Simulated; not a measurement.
# Single-point calculation of TiNi

System: TiNi (Pm-3m, 2 atoms in the cell).
Method: DFT, r2SCAN, PAW with the program's default frozen-core files, scalar-relativistic, spin-polarised.

The structure derives from a Materials Project entry. It belongs to a series of runs on one base structure; here: total moment held at 0.3 μB, PAW files.

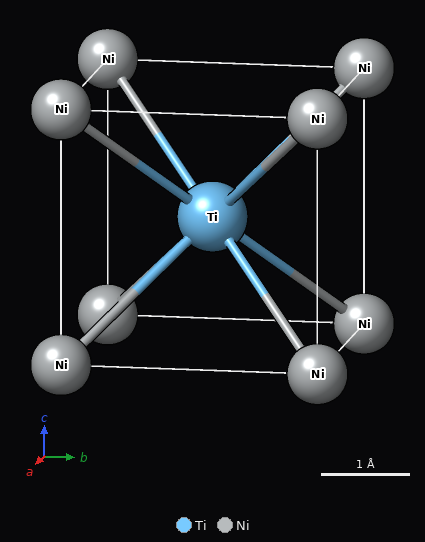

*The structure as given in the input (ball-and-stick view of the cell of the calculation, seen slightly off an axis).*

Near neighbours in the crystal (not all of them lie inside the picture): Ti has 8 Ni at 2.59 Å; Ni has 8 Ti at 2.59 Å.

Key numbers:

| quantity | value |
| --- | --- |
| outcome | converged |
| space group (tolerance 0.01 Å) | Pm-3m (221) |
| electrons treated | 30 |
| free energy | −8350.3403 eV |
| Fermi energy | 16.432 eV |
| net moment of the cell | 0.30 μB |
| integrated absolute moment | 0.30 μB |
| pressure | 0.18 GPa |
| largest force (length of the vector) | under 0.001 eV/Å |
| hardware | 1 thread of Arm Neoverse V1, 24 GiB of memory available, shared host |
| wall time | 16 s |
| peak memory | 0.41 GiB |

Remarks:

The program warns: the fixed-moment state was not checked against others; no lower state was ruled out; the SCF threshold is looser than advised for the printed stress.

Input file:
```yaml
crystal:
  lattice:
    - [2.98806613, 0.0, 0.0]
    - [0.0, 2.98806613, 0.0]
    - [0.0, 0.0, 2.98806613]
  atoms:
    - { symbol: Ti, position: [0.5, 0.5, 0.5], spin: 0.15 }
    - { symbol: Ni, position: [0.0, 0.0, 0.0], spin: 0.15 }
magnetization:
  spin_polarized: true
  initial_magnetization: 0.3
  spin_locking: { lock_magnetization: hard }
kpoints:
  mp_grid: { grid: [11, 11, 11] }
scf:
  occupations: { method: fermi_dirac, width: 0.05 }
  lower_state_search: "off"
hamiltonian:
  xc: r2scan
  pseudopotentials: { kind: paw }
output:
  forces: true
  stress: true
  eigenvalues: true
```

Launched with:
```bash
dft run input.yaml --threads 1 --pin off --max-ram 3072MiB --backend cpu --events-out ev --progress --plain --runs-dir out
```

Log:
```
Warning: This run holds its total moment fixed (magnetization.spin_locking.lock_magnetization: hard) and mixes its density by anderson or broyden (scf.mixing.algorithm, typed or taken by auto). Slabs with a fixed moment have converged under broyden above another state at the same moment, at the default mixing steps and at smaller ones, and under scf.lower_state_search: standard, light or off a state that such a mixer converges on is not tested for a lower one by that SCF's own steps. That does not show the result to be wrong. Run the deck again under scf.mixing.algorithm: msr1 (scf.max_iter of 400 or more; without the keys that msr1 refuses, which its refusal names) and compare the two as scf.mixing.restart in the input reference says. Such a run need not converge: where no other run does, the state stands unchecked
Warning: output.stress: scf.convergence.dr2_threshold = 1e-7 eV (the SCF's general default) is looser than the 2e-10 eV advised for a printed stress (1e-10 eV for each atom of the cell: 2). What an SCF threshold leaves in a stress goes as its square root, and in the free energy as the threshold itself, and one threshold admits the most on a small cell: of the crystals measured, under no hybrid functional and no lock of the moments, on runs that ended without the residual-converged pass, on stresses that held no estimate of that error, the worst erred by over 100 MPa in a component at 1e-7 eV an atom and by under 5 at 1e-10. Set scf.convergence.dr2_threshold to 2e-10 eV or tighter. The threshold is an SCF's pass mark: one that does not reach it within its budget of iterations ends unconverged, or closes short of it on a stop that the run arms, and scf.convergence.dr2_threshold's page says what that costs each kind of run
Engine: dft, aarch64-unknown-linux-gnu
Pseudopotentials: kind: paw
Pseudopotential: Ti, paw, valence charge 12, recommended cutoff 500 eV (meta_gga), Ti.paw
Pseudopotential: Ni, paw, valence charge 18, recommended cutoff 500 eV (meta_gga), Ni.paw
Functional definition: r2SCAN
  parameter k0 = 0.174
  parameter k1 = 0.065
  parameter a1 = 4.9479
  exchange = r2scan_x(k0 = k0, k1 = k1, a1 = a1)
  correlation = r2scan_c
Crystal: 2 atoms, lattice volume = 26.679 Å³
Basis set: ecut = 500 eV, 691 PW (Γ), exchange–correlation on 96×96×96 points (64 copies of the dense FFT grid, shifted against one another)
Bands: 20, of which v1, the nominal top of the filled ones, is band 15 counted from 1 (14 counted from 0)
Symmetry: 48 space group operations
Space group: Pm-3m (ITA 221), of the structure as read, at distance tolerance 3.0e-5 Å
Magnetic group: BNS 221.92 (UNI 1594), of the structure as read, at distance tolerance 3.0e-5 Å
k-points: 56 of 1331
Non-local potential: Ti, projectors of the file, l = 0: 3, l = 1: 2, l = 2: 3, l = 3: 1
Non-local potential: Ni, projectors of the file, l = 0: 3, l = 1: 2, l = 2: 3, l = 3: 1
PAW form: soft (Blöchl's): semilocal exchange-correlation on the pseudo side does not see the compensation charge
PAW frozen core: Ti, regenerated for the run's functional (the file was generated under x = pbe(κ = 0.804, μ = 0.2195149727645171), c = pbe(β = 0.06672455060314922))
PAW frozen core: Ni, regenerated for the run's functional (the file was generated under x = pbe(κ = 0.804, μ = 0.2195149727645171), c = pbe(β = 0.06672455060314922))
PAW one-centre angular grid: Ti, 590 points (default); XC on 160 Gauss nodes
PAW one-centre angular grid: Ni, 590 points (default); XC on 160 Gauss nodes
Initial density: superposition of atomic densities (chi_scale 0.1, normalization cell)
Starting moments: Σ|m| = 0.3 μB on 2 of 2 sites
Initial wavefunctions: pseudopotential atomic-orbital guess
Functional: x = r2scan, c = r2scan; τ floored in thin density (d = 2e-4 eV/Å³)
SCF iter   1: F=—  HF=-8351.816965 eV  |F-HF|=—  |Δ(HF+E_count)|=         —  Δρ=1.03e-1 (↑9.62e-2 ↓1.03e-1)  dr2=1.20e1  dr2_τ=5.15e-2  dr2_m=1.01e-2  M=0.300 μB ∫|m|=0.300 μB  β_m=1.20  ethr=3.10e-3  ⟨swp⟩=3.6  Hψ=8439  notcnv=0
preconditioner: auto → none  [metal: Δε(μ)=0.013 eV  Ē_g=6.714 eV  σ=0.050 eV  W_gap=0.06  n_scr=6 (ndim 8)  ℏωp=26.9 eV  f_vac=0.000  D(μ)=1.65/eV (n_scr^D=18)  sad-step TF]
SCF iter   2: F=—  HF=-8350.648773 eV  |F-HF|=—  |Δ(HF+E_count)|=    1.17e0  Δρ=5.41e-2 (↑4.53e-2 ↓5.41e-2)  dr2=1.41e0  dr2_τ=1.73e-2  dr2_m=5.44e-3  M=0.300 μB ∫|m|=0.300 μB  β_m=1.20  ethr=3.10e-3  ⟨swp⟩=3.2  Hψ=5705  notcnv=0  κ⁻¹=1.0e0(r=1)
SCF iter   3: F=—  HF=-8350.357490 eV  |F-HF|=—  |Δ(HF+E_count)|=   2.91e-1  Δρ=2.02e-2 (↑1.60e-2 ↓2.02e-2)  dr2=4.61e-1  dr2_τ=1.37e-3  dr2_m=1.37e-3  M=0.300 μB ∫|m|=0.300 μB  β_m=1.20  ethr=3.10e-3  ⟨swp⟩=2.5  Hψ=4542  notcnv=0  κ⁻¹=3.5e-2(r=2)
SCF iter   4: F=—  HF=-8350.331827 eV  |F-HF|=—  |Δ(HF+E_count)|=   2.57e-2  Δρ=9.18e-3 (↑7.46e-3 ↓9.18e-3)  dr2=3.56e-2  dr2_τ=7.41e-4  dr2_m=2.71e-4  M=0.300 μB ∫|m|=0.301 μB  β_m=1.20  ethr=1.54e-3  ⟨swp⟩=2.0  Hψ=3117  notcnv=0  κ⁻¹=7.7e-4(r=3)
SCF iter   5: F=—  HF=-8350.338579 eV  |F-HF|=—  |Δ(HF+E_count)|=   6.75e-3  Δρ=7.22e-3 (↑5.45e-3 ↓7.22e-3)  dr2=4.72e-2  dr2_τ=1.25e-4  dr2_m=2.41e-4  M=0.300 μB ∫|m|=0.301 μB  β_m=1.20  ethr=1.19e-4  ⟨swp⟩=2.6  Hψ=4230  notcnv=0  κ⁻¹=2.0e-4(r=4)
SCF iter   6: F=—  HF=-8350.340526 eV  |F-HF|=—  |Δ(HF+E_count)|=   1.95e-3  Δρ=4.87e-3 (↑4.06e-3 ↓4.87e-3)  dr2=2.02e-2  dr2_τ=7.05e-5  dr2_m=4.47e-5  M=0.300 μB ∫|m|=0.302 μB  β_m=1.20  ethr=1.19e-4  ⟨swp⟩=2.0  Hψ=3066  notcnv=0  κ⁻¹=1.4e-5(r=5)
SCF iter   7: F=—  HF=-8350.339999 eV  |F-HF|=—  |Δ(HF+E_count)|=   5.27e-4  Δρ=9.54e-4 (↑8.54e-4 ↓9.54e-4)  dr2=6.61e-4  dr2_τ=4.64e-6  dr2_m=1.15e-6  M=0.300 μB ∫|m|=0.302 μB  β_m=1.20  ethr=6.72e-5  ⟨swp⟩=2.0  Hψ=2976  notcnv=0  κ⁻¹=9.0e-7(r=6)
SCF iter   8: F=—  HF=-8350.340467 eV  |F-HF|=—  |Δ(HF+E_count)|=   4.69e-4  Δρ=1.41e-3 (↑1.21e-3 ↓1.41e-3)  dr2=1.83e-3  dr2_τ=5.69e-6  dr2_m=2.98e-6  M=0.300 μB ∫|m|=0.302 μB  β_m=1.20  ethr=2.20e-6  ⟨swp⟩=2.5  Hψ=3592  notcnv=0  κ⁻¹=1.4e-7(r=7)
SCF iter   9: F=—  HF=-8350.340305 eV  |F-HF|=—  |Δ(HF+E_count)|=   1.62e-4  Δρ=3.02e-4 (↑2.72e-4 ↓3.02e-4)  dr2=6.78e-5  dr2_τ=1.61e-7  dr2_m=7.76e-8  M=0.300 μB ∫|m|=0.302 μB  β_m=1.20  ethr=2.20e-6  ⟨swp⟩=1.6  Hψ=2530  notcnv=0  κ⁻¹=2.3e-8(r=8)
SCF iter  10: F=—  HF=-8350.340332 eV  |F-HF|=—  |Δ(HF+E_count)|=   2.76e-5  Δρ=1.69e-4 (↑1.58e-4 ↓1.69e-4)  dr2=2.17e-5  dr2_τ=4.19e-8  dr2_m=1.14e-8  M=0.300 μB ∫|m|=0.302 μB  β_m=1.20  ethr=2.26e-7  ⟨swp⟩=1.1  Hψ=2343  notcnv=0  κ⁻¹=2.5e-8(r=8)
SCF iter  11: F=—  HF=-8350.340339 eV  |F-HF|=—  |Δ(HF+E_count)|=   6.74e-6  Δρ=5.32e-5 (↑5.32e-5 ↓4.94e-5)  dr2=2.21e-6  dr2_τ=3.70e-9  dr2_m=4.66e-9  M=0.300 μB ∫|m|=0.302 μB  β_m=1.20  ethr=7.24e-8  ⟨swp⟩=1.4  Hψ=2733  notcnv=0  κ⁻¹=1.4e-8(r=8)
iter 12 did not close the SCF: its close was put off for a magnetic moment that had not settled (scf_convergence_deferred on its scf_iter line)
SCF iter  12: F=-8350.340339 eV  HF=-8350.340339 eV  |F-HF|=5.14e-8  |Δ(HF+E_count)|=   1.07e-7  Δρ=1.03e-5 (↑1.03e-5 ↓4.60e-6)  dr2=3.79e-8  dr2_τ=3.02e-10  dr2_m=3.83e-9  M=0.300 μB ∫|m|=0.302 μB  β_m=1.20  ethr=3.33e-10  ⟨swp⟩=3.6  Hψ=8866  notcnv=0  κ⁻¹=1.3e-8(r=8)
iter 13 did not close the SCF: its close was put off for a magnetic moment that had not settled (scf_convergence_deferred on its scf_iter line)
SCF iter  13: F=-8350.340339 eV  HF=-8350.340339 eV  |F-HF|=6.67e-8  |Δ(HF+E_count)|=   3.29e-8  Δρ=7.82e-6 (↑3.70e-6 ↓7.82e-6)  dr2=2.31e-8  dr2_τ=3.92e-11  dr2_m=1.31e-9  M=0.300 μB ∫|m|=0.302 μB  β_m=1.20  ethr=1.26e-10  ⟨swp⟩=2.8  Hψ=7719  notcnv=0  κ⁻¹=9.8e-9(r=8)
iter 14 did not close the SCF: its close was put off for a magnetic moment that had not settled (scf_convergence_deferred on its scf_iter line)
SCF iter  14: F=-8350.340339 eV  HF=-8350.340339 eV  |F-HF|=6.13e-9  |Δ(HF+E_count)|=   5.91e-8  Δρ=8.49e-6 (↑4.48e-6 ↓8.49e-6)  dr2=3.54e-8  dr2_τ=6.34e-11  dr2_m=1.01e-9  M=0.300 μB ∫|m|=0.302 μB  β_m=1.20  ethr=7.71e-11  ⟨swp⟩=2.4  Hψ=7461  notcnv=0  κ⁻¹=1.7e-8(r=8)
iter 15 did not close the SCF: its close was put off for a magnetic moment that had not settled (scf_convergence_deferred on its scf_iter line)
SCF iter  15: F=-8350.340339 eV  HF=-8350.340339 eV  |F-HF|=3.41e-9  |Δ(HF+E_count)|=   8.93e-9  Δρ=7.36e-6 (↑3.79e-6 ↓7.36e-6)  dr2=2.71e-8  dr2_τ=5.00e-11  dr2_m=7.92e-10  M=0.300 μB ∫|m|=0.302 μB  β_m=1.20  ethr=7.71e-11  ⟨swp⟩=2.2  Hψ=6388  notcnv=0  κ⁻¹=1.4e-9(r=8)
iter 16 did not close the SCF: its close was put off for a magnetic moment that had not settled (scf_convergence_deferred on its scf_iter line)
SCF iter  16: F=-8350.340339 eV  HF=-8350.340339 eV  |F-HF|=6.35e-10  |Δ(HF+E_count)|=   1.31e-8  Δρ=5.34e-6 (↑2.75e-6 ↓5.34e-6)  dr2=1.46e-8  dr2_τ=2.46e-11  dr2_m=4.15e-10  M=0.300 μB ∫|m|=0.302 μB  β_m=1.20  ethr=7.71e-11  ⟨swp⟩=2.2  Hψ=6599  notcnv=0  κ⁻¹=7.9e-10(r=8)
SCF iter  17: F=-8350.340339 eV  HF=-8350.340339 eV  |F-HF|=1.49e-9  |Δ(HF+E_count)|=   9.32e-9  Δρ=1.55e-6 (↑4.57e-7 ↓1.55e-6)  dr2=8.85e-10  dr2_τ=4.02e-12  dr2_m=8.02e-11  M=0.300 μB ∫|m|=0.302 μB  ethr=4.88e-11  ⟨swp⟩=2.1  Hψ=6647  notcnv=0
SCF 1 converged in 17 iterations: F = -8350.340339 eV  dr2 = 8.85e-10
  greatest PAW one-centre occupation: 1.001 electrons in one spin orbital (limit 2), on the Ni atom at site 1 (counted from 0), in its partial waves of l = 1
```

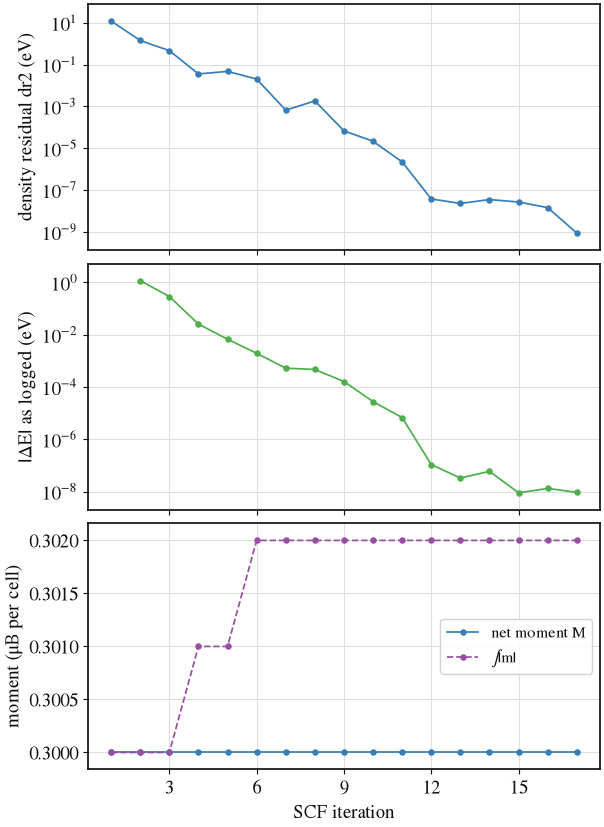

*Convergence of the self-consistent field: density residual dr2, size of the energy change and magnetic moment against the SCF iteration.*

The residual comes down, with one marked jump up, by a factor of about 3, at step 8. The net moment stays at 0.3 μB per cell.

```
this state was not tested for a lower state beside it, because the mixer in use, unlike msr1, does not test its closes by its own steps (another_mixer; see scf.mixing.algorithm and scf.lower_state_search)
SCF converged after 17 iterations
Magnetization: 0.3000 μB (15.1500 up, 14.8500 down)
Absolute magnetization: 0.3018 μB (∫|ρ↑−ρ↓|, with the PAW one-centre terms)
Spin contamination: 0.0016 ħ² per cell (⟨S²⟩ above its minimum at these occupations)
Per-site moments (μB) at R_I (Å): [(0.1463699538038988, 1.0674432354167402), (0.10543262521375758, 1.0674432354167402)]
Free energy (F): -8350.340339 eV
Harris-Foulkes:  -8350.340339 eV  (|F-HF|=1.49e-9)
Internal energy: -8350.316965 eV  (E = F + TS)
E sigma→0 (E₀):  -8350.328652 eV
Entropy (-TS):   -0.023375 eV (-11.687 meV/atom)
Fermi energy:    16.431843 (↑ 16.440648, ↓ 16.423038) eV
--- Per-component energies (eV) ---
  E_band       = -483.655952
  E_kinetic    = 556.247807
  E_local      = -4575.746232  (includes V_loc(G=0)·N_el)
  E_nonlocal   = 644.597915
  E_hartree    = 1931.572029
  E_xc         = -172.691115
  E_vxc        = -251.662512  (∫ρ·V_xc dr)
  E_paw        = -2699.495278  (= ΣΔE_a)
  E_vpaw       = -738.425985  (= ΣTr[D̂ρ^β])
  E_aug_tail   = 0.000315  (compensation charges beyond the density's cutoff)
  E_vtau       = 18.186694  (kinetic-family band-sum trace: ∫τ·v_τ [+ j·A + Jᵃ·Aᵃ] dr)
  E_ewald      = -4034.248881
  E_core_change = -0.553526  (= ΣΔE_core)
  E_smearing   = -0.023375  (= −TS)
  E_closure    = -0.000000  (closes the sum)
  Σ components = -8350.340339   (vs F -8350.340339, Δ=0.00e0)
--- Forces (eV/Å), atoms counted from 1 ---
  atom   1  Ti     0.00000000     0.00000000    -0.00000000
  atom   2  Ni    -0.00000000     0.00000000     0.00000000
  max |Σ_I F_I| component: 3.27e-29 eV/Å
--- Stress (GPa, compression-positive) ---
        0.177845       0.000000       0.000000
        0.000000       0.177845       0.000000
        0.000000       0.000000       0.177845
  P = ⅓ Tr σ = 0.1778 GPa (1.778 kbar)
--- Band table (eV; the first three rows and the last of 112) ---
  k-point 0 ↑: bands = ["-90.8483", "-49.7521", "-49.7521", "-49.7521", "-43.2799", "-18.3163", "-18.3163", "-18.3163", "8.0494", "12.2531", "12.2531", "14.3223", "14.3223", "14.3223", "16.8263", "16.8263", "19.0790", "19.0790", "19.0790", "25.4121"]
  k-point 1 ↑: bands = ["-90.8482", "-49.7534", "-49.7520", "-49.7520", "-43.2772", "-18.3412", "-18.3144", "-18.3144", "8.2188", "12.3197", "12.3216", "14.3095", "14.3095", "14.3452", "16.7567", "16.8510", "18.8584", "18.8584", "19.0520", "24.5893"]
  k-point 2 ↑: bands = ["-90.8480", "-49.7570", "-49.7517", "-49.7517", "-43.2698", "-18.4076", "-18.3094", "-18.3094", "8.7131", "12.4896", "12.5188", "14.2775", "14.2775", "14.4080", "16.5557", "16.8786", "18.3442", "18.3442", "18.9780", "22.9604"]
  k-point 55 ↓: bands = ["-90.6892", "-49.6106", "-49.6105", "-49.6105", "-42.9994", "-18.3456", "-18.3453", "-18.3453", "13.4113", "13.4789", "13.4789", "14.0963", "14.1375", "14.1375", "15.3609", "15.3609", "19.7708", "19.7708", "23.1449", "23.7796"]
```
